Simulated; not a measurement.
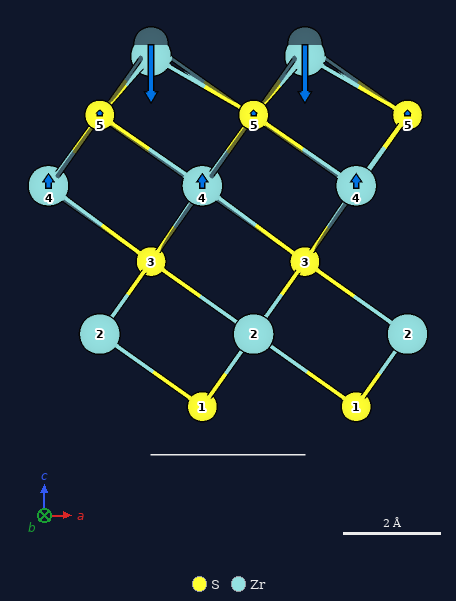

A constrained relaxation of a slab of composition ZrS (cut from the Fm-3m phase). The starting structure is drawn faded, the final one solid; blue arrows show the displacements, 5 times their true length.

A ball-and-stick model of the cell of the calculation, outlined in the plane, without the vacuum, seen along the b axis.

Case: clean slab, lower half held. The slab is the (1 1 1) face of ZrS. 3 atoms are held fixed.

Computed with DFT PBE, scalar-relativistic, plane waves, PAW.

Input
```yaml
crystal:
  lattice:
    - [3.6971220906, 0.0, 0.0]
    - [-1.8485610453, 3.2018016514, 0.0]
    - [0.0, 0.0, 24.5467188657]
  atoms:
    - { symbol: S, position: [0.3333333333, 0.6666666667, 0.3462784597] }
    - { symbol: Zr, position: [0.6666666667, 0.3333333333, 0.4077670758] }
    - { symbol: S, position: [0.0, 0.0, 0.4692556919] }
    - { symbol: Zr, position: [0.3333333333, 0.6666666667, 0.5307443081] }
    - { symbol: S, position: [0.6666666667, 0.3333333333, 0.5922329242] }
    - { symbol: Zr, position: [0.0, 0.0, 0.6537215403] }
basis:
  ecutwfc: 420
kpoints:
  mp_grid: { grid: [9, 9, 1] }
hamiltonian:
  xc: pbe
scf:
  occupations: { method: gaussian, width: 0.1 }
output:
  forces: true
  eigenvalues: true
  write_density: true
  write_potential: true
  elf: true
  volumetric_format: npy
relax:
  adjacent_minimum: "off"
  f_tol: 0.03
  max_steps: 70
  constraints: [{ sites: [0, 1, 2] }]
efield:
  axis: 3
  dipole_correction: true
  ramp_width: 0.04
```

Command:
```bash
dft run input.yaml --threads 2 --pin off --max-ram 5120MiB --backend cpu --events-out ev --progress --plain --runs-dir out
```

Q: Which element moves most?

A: Zirconium: up to 0.25 Å, against 0.03 Å for sulfur.

Q: What happened in the run?

A: Over 4 accepted moves (5 points after the start) the energy falls by 0.190 eV per cell of the calculation. Largest force component left free by the constraints: 1.2 eV/Å at the start, 0.0048 eV/Å at the end. 1 step only repeated the SCF at the same geometry. The largest move is that of Zr6, 0.25 Å along the normal (−c). By element the largest moves are Zr 0.25 Å, S 0.03 Å. The cell stays as it was. Some distances before and after: Zr4–Zr6 3.697 → 3.441 Å, S5–Zr6 2.614 → 2.462 Å, S3–Zr4 2.614 → 2.654 Å, Zr4–S5 2.614 → 2.593 Å. Bond angles that change, for instance: Zr6–S5–Zr6 90.0° → 97.3°, S5–Zr6–S5 90.0° → 97.3°, Zr4–S5–Zr6 180.0° → 175.3°. The run took 51 s on 2 threads of Arm Neoverse V2, on a shared host, peak memory 0.5 GiB.
